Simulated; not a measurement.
## Run report: Ta, single-point calculation

System: Ta (Im-3m, 1 atom in the cell).
Method: DFT PBEsol, scalar-relativistic, plane waves, PAW, no spin polarisation.

The structure derives from an entry of the Crystallography Open Database. Figures and captions count atoms from 1; the log counts them from 0 in places.

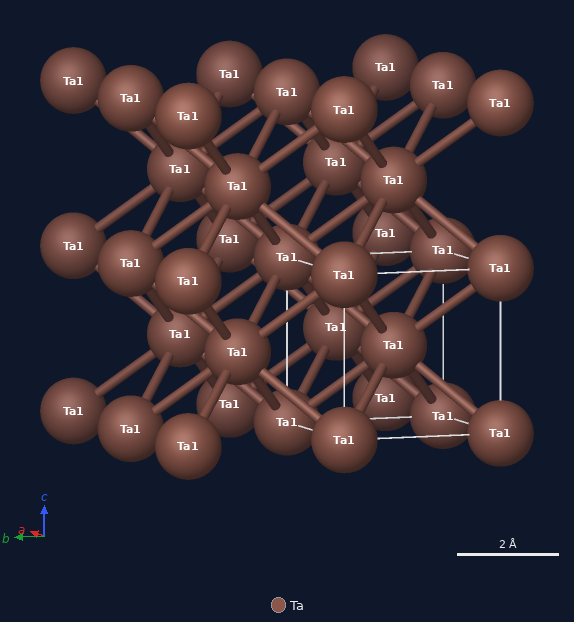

**Figure 1.** The input geometry (ball-and-stick view of the cell 2 times as large as that of the calculation, set on its symmetry axes, repeated 2 × 2 × 2, seen at an oblique angle; atoms are numbered from 1 in the order of the input). An atom can appear more than once, as a periodic image. Near neighbours in the periodic cell (some may lie outside the picture): Ta has 8 Ta at 2.86 Å.

Key numbers

| quantity | value |
| --- | --- |
| outcome | converged |
| space group (tolerance 0.01 Å) | Im-3m (229) |
| electrons treated | 13 |
| free energy | −9806.5026 eV |
| Fermi energy | 18.459 eV |
| gap on the k-point mesh | none (metallic) |
| pressure | −3.78 GPa |
| largest force (length of the vector) | under 0.001 eV/Å |
| hardware | 1 thread of Intel Xeon @ 2.70GHz, 189 GiB of memory available, shared host |
| wall time | 3.2 s |
| peak memory | 0.35 GiB |

Notes

Spin–orbit coupling is left out, which matters for Ta.

The input
```yaml
crystal:
  lattice:
    - [-1.65128, 1.65128, 1.65128]
    - [1.65128, -1.65128, 1.65128]
    - [1.65128, 1.65128, -1.65128]
  atoms:
    - { symbol: Ta, position: [0.0, 0.0, 0.0] }
basis:
  ecutwfc: 420
kpoints:
  mp_grid: { grid: [20, 20, 20] }
hamiltonian:
  xc: pbesol
scf:
  occupations: { method: gaussian, width: 0.15 }
output:
  forces: true
  stress: true
  eigenvalues: true
  write_density: true
  write_potential: true
  elf: true
  volumetric_format: npy
```

Command:
```bash
dft run input.yaml --threads 1 --pin off --max-ram 2560MiB --backend cpu --events-out ev --progress --plain --runs-dir out
```

Log
```
Engine: dft, x86_64-unknown-linux-gnu
Pseudopotentials: kind: paw
Pseudopotential: Ta, paw, valence charge 13, recommended cutoff 420 eV (normal), Ta.paw
Functional definition: PBEsol
  exchange = pbesol_x
  correlation = pbesol_c
Crystal: 1 atoms, lattice volume = 18.010 Å³
Basis set: ecut = 420 eV, 369 PW (Γ), exchange–correlation on 40×40×40 points (8 copies of the dense FFT grid, shifted against one another)
Bands: 11, of which v1, the nominal top of the filled ones, is band 7 counted from 1 (6 counted from 0)
Symmetry: 48 space group operations
Space group: Im-3m (ITA 229), of the structure as read, at distance tolerance 2.6e-5 Å
k-points: 256 of 8000
Non-local potential: Ta, projectors of the file, l = 0: 3, l = 1: 2, l = 2: 2, l = 3: 1
PAW form: soft (Blöchl's): semilocal exchange-correlation on the pseudo side does not see the compensation charge
PAW frozen core: Ta, regenerated for the run's functional, and the local potential with it (the file was generated under x = pbe(κ = 0.804, μ = 0.2195149727645171), c = pbe(β = 0.06672455060314922))
PAW one-centre angular grid: Ta, 590 points (default); XC on 64 Gauss nodes
Initial density: superposition of atomic densities (neutral atoms: chi_scale 0, normalization atom), corrected by the library's trained network
Initial wavefunctions: pseudopotential atomic-orbital guess
Functional: x = pbesol(κ = 0.804, μ = 0.12345679012345678), c = pbesol(β = 0.046)
SCF iter   1: F=—  HF=-9806.502689 eV  |F-HF|=—  |Δ(HF+E_count)|=         —  Δρ=2.17e-3  dr2=2.26e-4  ethr=1.77e-3  ⟨swp⟩=5.1  Hψ=15388  notcnv=0
preconditioner: auto → none  [metal: Δε(μ)=0.012 eV  Ē_g=8.326 eV  σ=0.150 eV  W_gap=0.04  n_scr=0 (ndim 8)  ℏωp=19.6 eV  f_vac=0.000  D(μ)=1.28/eV (n_scr^D=12)]
SCF iter   2: F=—  HF=-9806.502549 eV  |F-HF|=—  |Δ(HF+E_count)|=   1.40e-4  Δρ=1.02e-3  dr2=4.81e-5  ethr=1.74e-6  ⟨swp⟩=2.1  Hψ=6213  notcnv=0
SCF iter   3: F=—  HF=-9806.502589 eV  |F-HF|=—  |Δ(HF+E_count)|=   4.04e-5  Δρ=1.63e-4  dr2=1.71e-6  ethr=3.70e-7  ⟨swp⟩=1.1  Hψ=2839  notcnv=0
SCF iter   4: F=—  HF=-9806.502589 eV  |F-HF|=—  |Δ(HF+E_count)|=   1.08e-7  Δρ=4.51e-5  dr2=1.06e-7  ethr=1.31e-8  ⟨swp⟩=2.2  Hψ=4142  notcnv=0
iter 5 did not close the SCF: its close was put off for the readings that it lacked (scf_convergence_deferred on its scf_iter line)
SCF iter   5: F=-9806.502589 eV  HF=-9806.502589 eV  |F-HF|=1.57e-8  |Δ(HF+E_count)|=   2.99e-8  Δρ=2.46e-5  dr2=3.00e-8  ethr=8.13e-10  ⟨swp⟩=1.1  Hψ=2838  notcnv=0
SCF iter   6: F=-9806.502589 eV  HF=-9806.502589 eV  |F-HF|=1.46e-11  |Δ(HF+E_count)|=   1.31e-8  Δρ=9.96e-7  dr2=6.18e-11  ethr=2.31e-10  ⟨swp⟩=6.3  Hψ=14443  notcnv=0
SCF 1 converged in 6 iterations: F = -9806.502589 eV  dr2 = 6.18e-11
  greatest PAW one-centre occupation: 1.000 electrons in one spin orbital (limit 2), on the Ta atom at site 0 (counted from 0), in its partial waves of l = 0
SCF converged after 6 iterations
Free energy (F): -9806.502589 eV
Harris-Foulkes:  -9806.502589 eV  (|F-HF|=1.46e-11)
Internal energy: -9806.488172 eV  (E = F + TS)
E sigma→0 (E₀):  -9806.495381 eV
Entropy (-TS):   -0.014417 eV (-14.417 meV/atom)
Fermi energy:    18.459279 eV
--- Per-component energies (eV) ---
  E_band       = -105.277400
  E_kinetic    = 365.976686
  E_local      = -550.025870  (includes V_loc(G=0)·N_el)
  E_nonlocal   = 17.545073
  E_hartree    = 190.047364
  E_xc         = -216.889344
  E_vxc        = -203.689406  (∫ρ·V_xc dr)
  E_paw        = -8272.544438  (= ΣΔE_a)
  E_vpaw       = -115.178815  (= ΣTr[D̂ρ^β])
  E_aug_tail   = 0.000155  (compensation charges beyond the density's cutoff)
  E_ewald      = -1340.811443
  E_core_change = 0.213646  (= ΣΔE_core)
  E_smearing   = -0.014417  (= −TS)
  E_closure    = 0.000000  (closes the sum)
  Σ components = -9806.502589   (vs F -9806.502589, Δ=0.00e0)
--- Forces (eV/Å), atoms counted from 1 ---
  atom   1  Ta    -0.00000000     0.00000000     0.00000000
  max |Σ_I F_I| component: 3.29e-32 eV/Å
--- Stress (GPa, compression-positive) ---
       -3.777596       0.000000      -0.000000
       -0.000000      -3.777596       0.000000
       -0.000000       0.000000      -3.777596
  P = ⅓ Tr σ = -3.7776 GPa (-37.776 kbar)
--- Band table (eV; the first three rows and the last of 256) ---
  k-point 0: bands = ["-48.5739", "-14.5154", "-14.5154", "-14.5154", "10.5630", "19.1913", "19.1913", "19.1913", "22.4617", "22.4617", "33.1092"]
  k-point 1: bands = ["-48.5711", "-14.5468", "-14.5251", "-14.5155", "10.6749", "19.1178", "19.1716", "19.3013", "22.3382", "22.4616", "33.2115"]
  k-point 2: bands = ["-48.5629", "-14.6374", "-14.5531", "-14.5160", "11.0015", "18.9122", "19.0911", "19.6286", "22.0611", "22.4667", "33.4812"]
  k-point 255: bands = ["-48.3709", "-15.3399", "-15.3399", "-15.3399", "14.6592", "14.6592", "25.3152", "25.3152", "25.3152", "27.0826", "27.0826"]
```

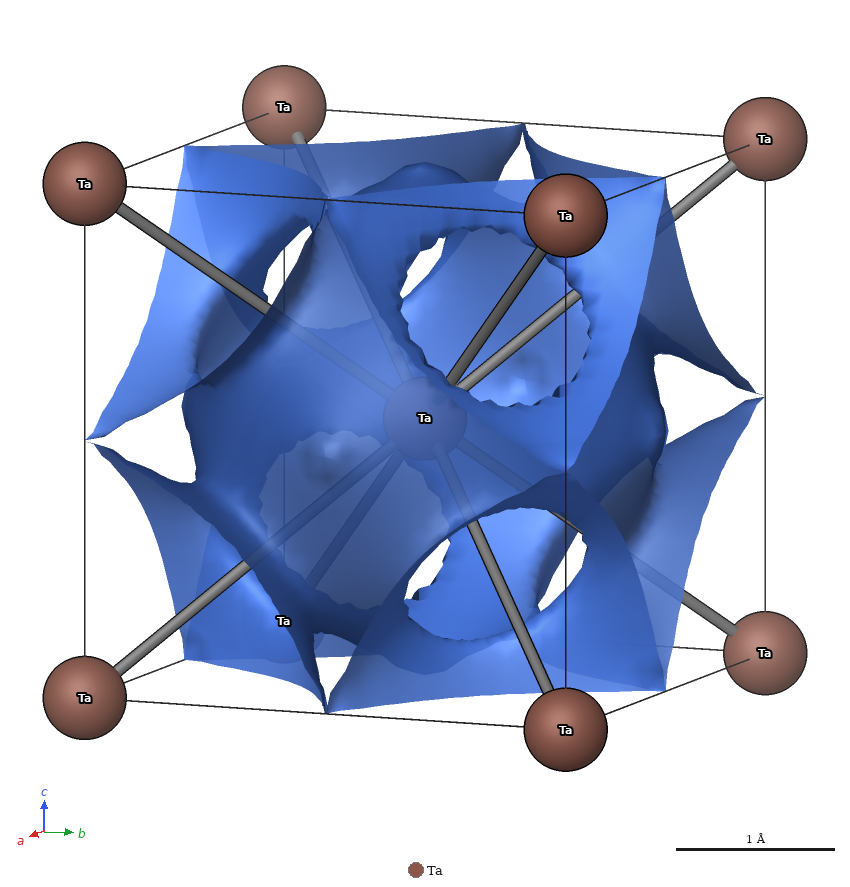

**Figure 2.** Isosurface of the electron localisation function at 0.4 (blue), seen slightly off an axis. Only the valence region is drawn (cores and ρ < 0.01 e/Å³ removed). Sticks mark near contacts. The outline is the cell set on symmetry axes. Values along some short contacts: Ta–Ta (2.86 Å): the ELF is about 0.30 at the midpoint (no localised pair between them). The fields are those of the smooth PAW valence density.

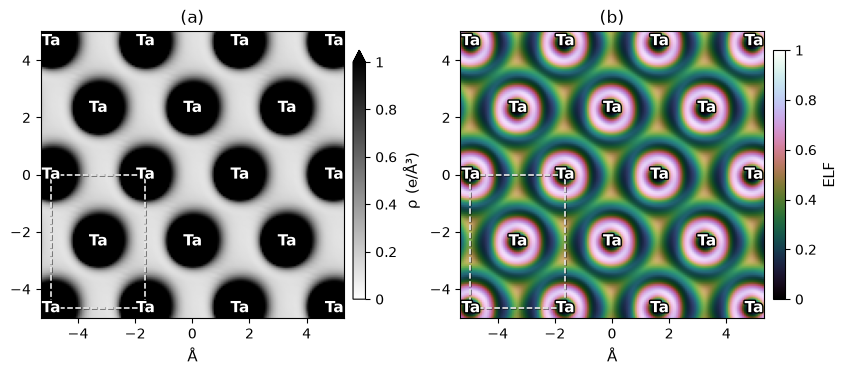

**Figure 3.** (a) valence electron density; (b) ELF on the (011̄) plane of the conventional cell. The section cuts through Ta sites. Ta–Ta (2.86 Å): the density is about 0.31 e/Å³ at the midpoint; the ELF is about 0.30 at the midpoint; no localised pair between them. Away from the nuclei the density in this plane falls to 0.22 e/Å³ at its lowest. The strong features right at Ta lie inside the PAW spheres (semicore, d or f shells) and say nothing about bonding.

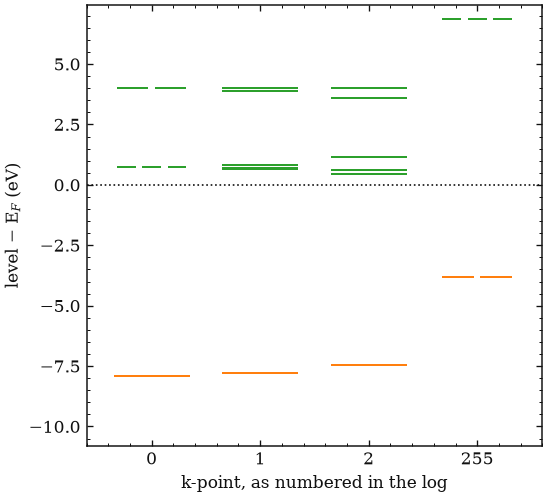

**Figure 4.** Kohn–Sham levels near the Fermi level (dotted) at the few k-points that the log prints; levels within 0.02 eV of each other stand side by side. The system is metallic on the full mesh.
